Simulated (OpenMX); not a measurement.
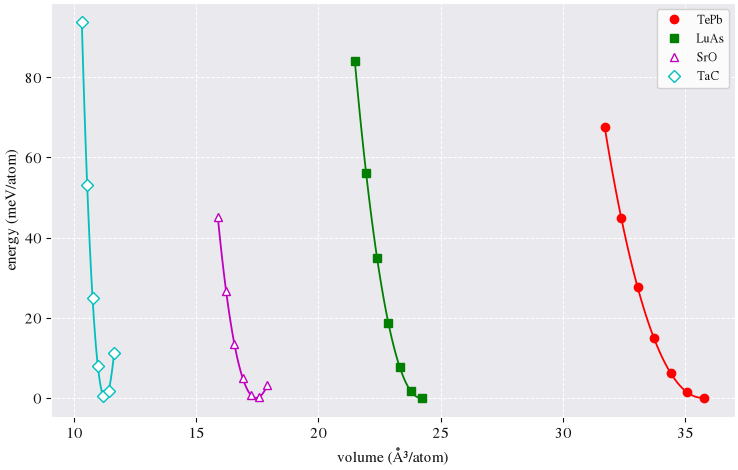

The figure shows the energy against volume, with one curve for each compound, for LuAs, SrO, TaC and TePb (all in space group Fm-3m (No. 225)).

Calculation (OpenMX 3.8.5): DFT in numerical atomic orbitals with pseudopotentials, no spin polarisation; energies at scaled volumes of the given cell, shape and fractions fixed, counted from the fit's minimum, third-order Birch-Murnaghan fit. Level: PBE.

```csv
setting,value
occupations,Fermi–Dirac
smearing width,0.05 eV
potentials,OpenMX 2013 PBE set
```

Settings that differ: TePb: k mesh 7×7×7; LuAs: k mesh 9×9×9; SrO: k mesh 9×9×9; TaC: k mesh 11×11×11.

> Order the curves by fitted equilibrium volume, smallest first.

TaC 11.276, SrO 17.453, LuAs 24.190, TePb 35.704 Å³/atom.

> Order the curves by fitted bulk modulus, smallest first.

TePb 39.1, LuAs 75.8, SrO 86.6, TaC 314.2 GPa.

Keep in mind: few d functions beyond semicore (LuAs); the fit and the printed pressures don't fully agree, or the minimum lies near the end of the range (TePb, LuAs); spin-orbit coupling left out, heavy elements (TePb).

Cost: 28 of the runs behind this (PBE single point; inputs of 2 atoms) took 84 s to 8.2 min of wall time each (median 2.4 min), on one thread of various AMD EPYC, Arm Neoverse and Intel Xeon processors. Launch command of the longest: `openmx TePb.dat -nt 1 > TePb.std`. The hosts were shared, so the times are rough.
